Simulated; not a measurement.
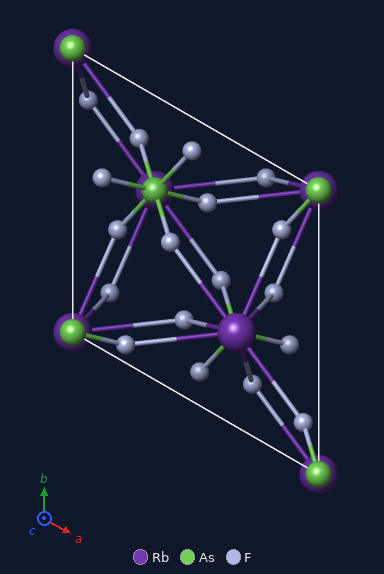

The figure gives a ball-and-stick picture of the atoms, viewed along the c axis. Lines trace the edges of the conventional unit cell.

The box has a = 7.43 Å, b = 7.43 Å, c = 7.43 Å, α = 90.00°, β = 90.00°, γ = 120.00°.

The composition is RbAsF$_{6}$.

### What are the crystal system and the lattice centring?

Rhombohedral (trigonal R) lattice; the crystal system is trigonal.

### What is F bonded to?

Two Rb and one As (about 2.9 to 3.0 Å to Rb, 1.7 Å to As).

### What kind of network do the bonds form?

With all bonds counted the structure is a three-dimensional framework. Leaving out the bonds to Rb, what remains is separate AsF6 groups.

The initial geometry was a structure listed in the Materials Project. Earlier steps of the study may have refined or changed the cell and positions. A calculation with the program used it as input.

At this level of theory the cell isn't at rest (compressed, at 5 GPa), so its distances can differ from those at equilibrium, the more so the softer the solid.

Cost: the PBE single point behind this (8 atoms in its input) took 5.7 s (wall time) on 4 threads (processor not recorded). The command was `dft run input.yaml --threads 4 --pin off --max-ram 5120MiB --backend cpu --events-out ev --progress --plain --runs-dir out`. The program was a development build.
